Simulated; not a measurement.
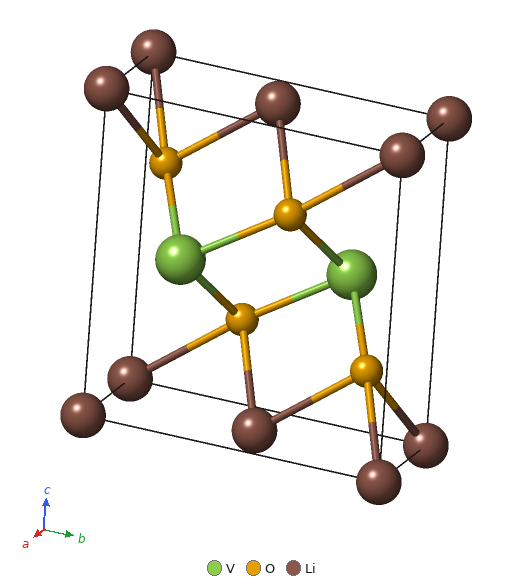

Shown here is a ball-and-stick view of the crystal, taken slightly off an axis. The cell (the run's own, in a reduced setting) is outlined; an atom on or near a face, edge or corner is repeated at each equivalent position.

```cif
data_structure
_symmetry_space_group_name_H-M 'P 1'
_symmetry_Int_Tables_number 1
_cell_length_a 2.8682
_cell_length_b 4.9679
_cell_length_c 5.2463
_cell_angle_alpha 99.080
_cell_angle_beta 105.864
_cell_angle_gamma 90.000
_cell_volume 70.93
loop_
_atom_site_label
_atom_site_type_symbol
_atom_site_fract_x
_atom_site_fract_y
_atom_site_fract_z
_atom_site_occupancy
V1 V 0.75000 0.25000 0.50000 1
V2 V 0.25000 0.75000 0.50000 1
O1 O 0.36270 0.12090 0.72540 1
O2 O 0.86270 0.62090 0.72540 1
O3 O 0.13730 0.37910 0.27460 1
O4 O 0.63730 0.87910 0.27460 1
Li1 Li 0.00000 0.00000 0.00000 1
Li2 Li 0.50000 0.50000 0.00000 1
```

Electronic-structure method: unnamed code, DFT, PAW plane waves, r2SCAN+U. Parameters: a basis cut at 500 eV, k-points about 0.37 Å⁻¹ apart, Fermi-Dirac smearing of 0.1 eV, U_eff = 5.52 eV on V d, inter-site V terms, collinear spins.

> Which sites are magnetic, and in what arrangement?

In the lowest state found: antiferromagnetic (within this cell). Site moments: 1 V +1.5 μB and 1 V −1.5 μB. The net spin moment of the whole cell is 0.0 μB.

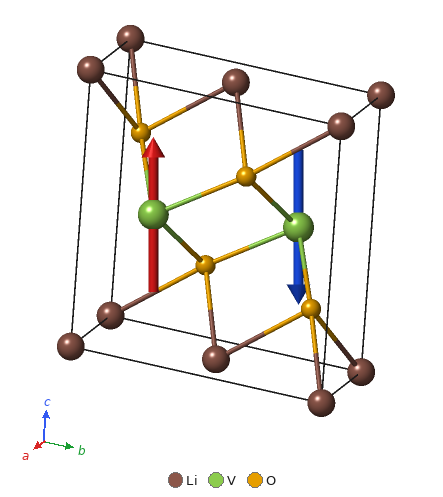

Arrows are the site magnetic moments above 0.25 μB (those induced on non-metal atoms are left out); longer means larger, and red and blue are up and down (without spin-orbit coupling the axis itself is arbitrary).

The geometry is that of a structure as deposited in the Crystallography Open Database, scaled to 103.3 % of the listed volume, without relaxation. A calculation with the program used it as input.

At this level of theory the cell isn't at rest (compressed, at 11 GPa and force components up to 0.7 eV/Å), so its distances can differ from those at equilibrium, the more so the softer the solid, and its magnetic state may change on relaxation.

The run behind this (8 atoms in its input) needed 1.9 min of wall time on one thread (processor not recorded). The program was a development build.
